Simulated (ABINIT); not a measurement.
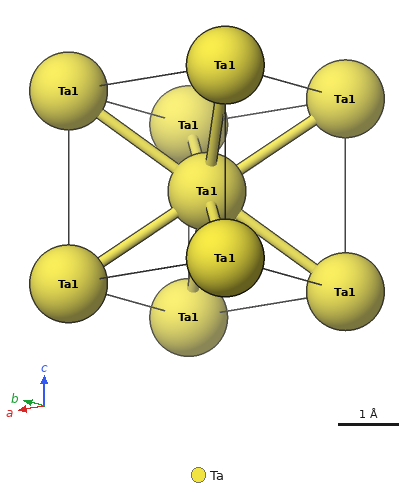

Fig. 1: The structure as given in the input (ball-and-stick view of the cell 2 times as large as that of the calculation, set on its symmetry axes, seen at an oblique angle; atoms are numbered from 1 in the order of the input). Near neighbours in the crystal (not all of them lie inside the picture): Ta has 8 Ta at 2.86 Å.

# Band-structure run of Ta (part 1 of 3)

System: Ta (1 atom in the cell).
Method: Kohn-Sham DFT of a periodic cell, PW91, JTH PAW PBE v2.0, no spin polarisation (ABINIT 10.8.3).

The structure derives from an entry of the Crystallography Open Database.

## The program's output
```
.Version 10.8.3 of ABINIT
 DATASET    1 : space group Im -3 m (#229); Bravais cI (body-center cubic)
================================================================================
 Values of the parameters that define the memory need for DATASET  1.
     intxc =       0    ionmov =       0      iscf =      17    lmnmax =      18
     lnmax =       6     mgfft =      24  mpssoang =       3    mqgrid =    3001
     natom =       1  nloc_mem =       2    nspden =       1   nspinor =       1
    nsppol =       1      nsym =      48    n1xccc =       1    ntypat =       1
    occopt =       3   xclevel =       2
       mpw =         490          nfft =       13824          nkpt =          56
 PAW method is used; the additional fine FFT grid is defined by:
   mgfftf=        30    nfftf =     27000
================================================================================
================================================================================

 DATASET    2 : space group Im -3 m (#229); Bravais cI (body-center cubic)
================================================================================
 Values of the parameters that define the memory need for DATASET  2.
     intxc =       0    ionmov =       0      iscf =      -2    lmnmax =      18
     lnmax =       6     mgfft =      24  mpssoang =       3    mqgrid =    3001
     natom =       1  nloc_mem =       2    nspden =       1   nspinor =       1
    nsppol =       1      nsym =      48    n1xccc =       1    ntypat =       1
    occopt =       3   xclevel =       2
       mpw =         490          nfft =       13824          nkpt =          35
 PAW method is used; the additional fine FFT grid is defined by:
   mgfftf=        30    nfftf =     27000
================================================================================
================================================================================

--------------------------------------------------------------------------------
------------- Echo of variables that govern the present computation ------------
--------------------------------------------------------------------------------
 -outvars: echo values of preprocessed input variables --------
            acell      1.8897261259E+00  1.8897261259E+00  1.8897261259E+00 Bohr
              amu      1.80947900E+02
             ecut      1.90000000E+01 Hartree
           enunit           1
           getden1          0
           getden2          1
             iscf1         17
             iscf2         -2
              ixc     -109134
           jdtset        1    2
           kptopt1          1
           kptopt2         -5
         kptrlatt       11    0    0      0   11    0      0    0   11
          kptrlen1     5.94528804E+01
          kptrlen2     3.00000000E+01
            natom           1
            nband1         11
            nband2         17
           nbdbuf1          0
           nbdbuf2          4
           ndtset           2
           ndivsm1          0
           ndivsm2          6
            ngfft          24      24      24
          ngfftdg          30      30      30
             nkpt1         56
             nkpt2         35
            nstep         100
             nsym          48
           ntypat           1
           occopt           3
        pawecutdg      3.80000000E+01 Hartree
         pawxcdev           0
        prtebands           0
           prteig1          0
           prteig2          1
           prtpot1          1
           prtpot2          0
         prtvclmb1          1
         prtvclmb2          0
           prtvha1          1
           prtvha2          0
           prtvol1          0
           prtvol2         -3
            prtwf           0
            rprim     -1.6512800000E+00  1.6512800000E+00  1.6512800000E+00
                       1.6512800000E+00 -1.6512800000E+00  1.6512800000E+00
                       1.6512800000E+00  1.6512800000E+00 -1.6512800000E+00
           shiftk1     0.00000000E+00  0.00000000E+00  0.00000000E+00
           shiftk2     5.00000000E-01  5.00000000E-01  5.00000000E-01
          spgroup         229
           tolvrs1     1.00000000E-09
           tolvrs2     0.00000000E+00
           tolwfr1     0.00000000E+00
           tolwfr2     1.00000000E-11
           tsmear      1.83747000E-03 Hartree
            typat      1
           useylm           1
            znucl       73.00000

================================================================================

 chkinp: Checking input parameters for consistency, jdtset=   1.

 chkinp: Checking input parameters for consistency, jdtset=   2.

================================================================================
== DATASET  1 ==================================================================

--- !DatasetInfo
iteration_state: {dtset: 1, }
dimensions: {natom: 1, nkpt: 56, mband: 11, nsppol: 1, nspinor: 1, nspden: 1, mpw: 490, }
cutoff_energies: {ecut:  19.0, pawecutdg:  38.0, }
electrons: {nelect:   1.30000000E+01, charge:   0.00000000E+00, occopt:   3.00000000E+00, tsmear:   1.83747000E-03, }
meta: {optdriver: 0, ionmov: 0, optcell: 0, iscf: 17, paral_kgb: 0, }
...

 Real(R)+Recip(G) space primitive vectors, cartesian coordinates (Bohr,Bohr^-1):
 R(1)= -3.1204670  3.1204670  3.1204670  G(1)=  0.0000000  0.1602324  0.1602324
 R(2)=  3.1204670 -3.1204670  3.1204670  G(2)=  0.1602324  0.0000000  0.1602324
 R(3)=  3.1204670  3.1204670 -3.1204670  G(3)=  0.1602324  0.1602324  0.0000000
 Unit cell volume ucvol=  1.2153987E+02 bohr^3
 Angles (23,13,12)=  1.09471221E+02  1.09471221E+02  1.09471221E+02 degrees

 Coarse grid specifications (used for wave-functions):

 getcut: wavevector=  0.0000  0.0000  0.0000  ngfft=  24  24  24
         ecut(hartree)=     19.000   => boxcut(ratio)=   2.26302

 getcut : COMMENT -
  Note that boxcut > 2.2 ; recall that boxcut=Gcut(box)/Gcut(sphere) = 2
  is sufficient for exact treatment of convolution.
  Such a large boxcut is a waste : you could raise ecut
  e.g. ecut=   24.326062 Hartrees makes boxcut=2

 Fine grid specifications (used for densities):

 getcut: wavevector=  0.0000  0.0000  0.0000  ngfft=  30  30  30
         ecut(hartree)=     38.000   => boxcut(ratio)=   2.00025

--- Pseudopotential description ------------------------------------------------
- pspini: atom type   1  psp file is ./Ta.GGA_PBE-JTH.xml
 Pseudopotential format is: paw10
 basis_size (lnmax)=  6 (lmn_size= 18), orbitals=   0   0   1   1   2   2
 Spheres core radius: rc_sph= 2.41973345
 Shapefunction is SIN type: shapef(r)=[sin(pi*r/rshp)/(pi*r/rshp)]**2
 Radius for shape functions =  2.11065461
 Compensation charge density is not taken into account in XC energy/potential

   9.99818744E+02                                ecore*ucvol(ha*bohr**3)
--------------------------------------------------------------------------------

================================================================================

--- !BeginCycle
iteration_state: {dtset: 1, }
solver: {iscf: 17, nstep: 100, nline: 4, wfoptalg: 10, }
tolerances: {tolvrs: 1.00E-09, }
...

     iter   Etot(hartree)      deltaE(h)  residm     nres2
 ETOT  1  -57.574142109217    -5.757E+01 1.273E+01 2.496E+00
 ETOT  2  -59.049331887252    -1.475E+00 1.198E-01 1.690E+00
 ETOT  3  -59.041327699082     8.004E-03 3.399E-01 3.971E-01
 ETOT  4  -59.039105041382     2.223E-03 5.526E-02 5.813E-03
 ETOT  5  -59.039249485026    -1.444E-04 2.869E-03 1.082E-03
 ETOT  6  -59.039242499094     6.986E-06 2.491E-03 7.993E-06
 ETOT  7  -59.039242776643    -2.775E-07 9.079E-04 1.530E-07
 ETOT  8  -59.039242782027    -5.384E-09 3.344E-04 7.338E-09
 ETOT  9  -59.039242782082    -5.502E-11 6.932E-04 2.255E-10

 At SCF step    9       nres2   =  2.25E-10 < tolvrs=  1.00E-09 =>converged.

 Cartesian components of stress tensor (hartree/bohr^3)
  sigma(1 1)= -6.96972643E-05  sigma(3 2)=  0.00000000E+00
  sigma(2 2)= -6.96972643E-05  sigma(3 1)=  0.00000000E+00
  sigma(3 3)= -6.96972643E-05  sigma(2 1)=  0.00000000E+00

--- !ResultsGS
iteration_state: {dtset: 1, }
comment   : Summary of ground state results
lattice_vectors:
- [ -3.1204670,   3.1204670,   3.1204670, ]
- [  3.1204670,  -3.1204670,   3.1204670, ]
- [  3.1204670,   3.1204670,  -3.1204670, ]
lattice_lengths: [   5.40481,    5.40481,    5.40481, ]
lattice_angles: [109.471, 109.471, 109.471, ] # degrees, (23, 13, 12)
lattice_volume:   1.2153987E+02
convergence: {deltae: -5.502E-11, res2:  2.255E-10, residm:  6.932E-04, diffor: null, }
etotal    :  -5.90392428E+01
entropy   :   0.00000000E+00
fermie    :   3.84798582E-02
cartesian_stress_tensor: # hartree/bohr^3
- [ -6.96972643E-05,   0.00000000E+00,   0.00000000E+00, ]
- [  0.00000000E+00,  -6.96972643E-05,   0.00000000E+00, ]
- [  0.00000000E+00,   0.00000000E+00,  -6.96972643E-05, ]
pressure_GPa:   2.0506E+00
xred      :
- [  0.0000E+00,   0.0000E+00,   0.0000E+00, Ta]
cartesian_forces: # hartree/bohr
- [ -0.00000000E+00,  -0.00000000E+00,  -0.00000000E+00, ]
force_length_stats: {min:   0.00000000E+00, max:   0.00000000E+00, mean:   0.00000000E+00, }
...

 Integrated electronic density in atomic spheres:
 ------------------------------------------------
 Atom  Sphere_radius  Integrated_density
    1        2.41973         10.67554021

================================================================================

 ----iterations are completed or convergence reached----

 Mean square residual over all n,k,spin=   20.057E-07; max=  69.322E-05
 reduced coordinates (array xred) for    1 atoms
       0.000000000000      0.000000000000      0.000000000000
 rms dE/dt=  0.0000E+00; max dE/dt=  0.0000E+00; dE/dt below (all hartree)
    1       0.000000000000      0.000000000000      0.000000000000

 cartesian coordinates (angstrom) at end:
    1      0.00000000000000     0.00000000000000     0.00000000000000

 cartesian forces (hartree/bohr) at end:
    1     -0.00000000000000    -0.00000000000000    -0.00000000000000
 frms,max,avg= 0.0000000E+00 0.0000000E+00   0.000E+00  0.000E+00  0.000E+00 h/b

 cartesian forces (eV/Angstrom) at end:
    1     -0.00000000000000    -0.00000000000000    -0.00000000000000
 frms,max,avg= 0.0000000E+00 0.0000000E+00   0.000E+00  0.000E+00  0.000E+00 e/A
 length scales=  1.889726125908  1.889726125908  1.889726125908 bohr
              =  1.000000000000  1.000000000000  1.000000000000 angstroms
 Fermi (or HOMO) energy (eV) =   1.04709   Average Vxc (eV)= -12.56186
 Eigenvalues (   eV  ) for nkpt=  56  k points:
 kpt#   1, nband= 11, wtk=  0.00075, kpt=  0.0000  0.0000  0.0000 (reduced coord)
 -66.14542  -32.04902  -32.04902  -32.04902   -6.83867    1.76476    1.76476    1.76476
   5.03833    5.03833   16.09062
 prteigrs : prtvol=0 or 1, do not print more k-points.

--- !EnergyTerms
iteration_state     : {dtset: 1, }
comment             : Components of total free energy in Hartree
kinetic             :  6.02875022969019E+00
hartree             :  7.82806089141398E+00
xc                  : -8.20496226344872E+00
Ewald energy        : -4.92739116777256E+01
psp_core            :  8.22626164497620E+00
local_psp           : -7.37350204758005E+00
PAW spherical_terms : -1.62696767457841E+01
internal            : -5.90389799684581E+01
'-kT*entropy'       : -2.92942891638728E-04
total_energy        : -5.90392729113497E+01
total_energy_eV     : -1.60654045887262E+03
...

--- !EnergyTermsDC
iteration_state     : {dtset: 1, }
comment             : '"Double-counting" decomposition of free energy'
band_energy         : -1.22252606134539E+01
Ewald energy        : -4.92739116777256E+01
psp_core            :  8.22626164497620E+00
xc_dc               : -1.20023994441023E+01
PAW spherical_terms :  6.23636025111535E+00
internal            : -5.90389498391903E+01
'-kT*entropy'       : -2.92942891638728E-04
total_energy_dc     : -5.90392427820820E+01
total_energy_dc_eV  : -1.60653963901348E+03
...

--- !EnergyTermsWithPAWCore
iteration_state     : {dtset: 1, }
comment             : 'Components of total free energy, including PAW core contributions'
Total energy        : -1.56064982888591E+04
Total energy DC     : -1.56064982587298E+04
Total energy (eV)   : -4.24674452885386E+05
Total energy DC (eV): -4.24674452065527E+05
...

 Cartesian components of stress tensor (hartree/bohr^3)
  sigma(1 1)= -6.96972643E-05  sigma(3 2)=  0.00000000E+00
  sigma(2 2)= -6.96972643E-05  sigma(3 1)=  0.00000000E+00
  sigma(3 3)= -6.96972643E-05  sigma(2 1)=  0.00000000E+00

-Cartesian components of stress tensor (GPa)         [Pressure=  2.0506E+00 GPa]
- sigma(1 1)= -2.05056431E+00  sigma(3 2)=  0.00000000E+00
- sigma(2 2)= -2.05056431E+00  sigma(3 1)=  0.00000000E+00
- sigma(3 3)= -2.05056431E+00  sigma(2 1)=  0.00000000E+00

================================================================================
== DATASET  2 ==================================================================

--- !DatasetInfo
iteration_state: {dtset: 2, }
dimensions: {natom: 1, nkpt: 35, mband: 17, nsppol: 1, nspinor: 1, nspden: 1, mpw: 490, }
cutoff_energies: {ecut:  19.0, pawecutdg:  38.0, }
electrons: {nelect:   1.30000000E+01, charge:   0.00000000E+00, occopt:   3.00000000E+00, tsmear:   1.83747000E-03, }
meta: {optdriver: 0, ionmov: 0, optcell: 0, iscf: -2, paral_kgb: 0, }
...

 mkfilename : getden/=0, take file _DEN from output of DATASET   1.

 Real(R)+Recip(G) space primitive vectors, cartesian coordinates (Bohr,Bohr^-1):
 R(1)= -3.1204670  3.1204670  3.1204670  G(1)=  0.0000000  0.1602324  0.1602324
 R(2)=  3.1204670 -3.1204670  3.1204670  G(2)=  0.1602324  0.0000000  0.1602324
 R(3)=  3.1204670  3.1204670 -3.1204670  G(3)=  0.1602324  0.1602324  0.0000000
 Unit cell volume ucvol=  1.2153987E+02 bohr^3
 Angles (23,13,12)=  1.09471221E+02  1.09471221E+02  1.09471221E+02 degrees

 Coarse grid specifications (used for wave-functions):

 getcut: wavevector=  0.0000  0.0000  0.0000  ngfft=  24  24  24
         ecut(hartree)=     19.000   => boxcut(ratio)=   2.26302

 getcut : COMMENT -
  Note that boxcut > 2.2 ; recall that boxcut=Gcut(box)/Gcut(sphere) = 2
  is sufficient for exact treatment of convolution.
  Such a large boxcut is a waste : you could raise ecut
  e.g. ecut=   24.326062 Hartrees makes boxcut=2

 Fine grid specifications (used for densities):
```

The command was `abinit run.abi > log 2>&1`.
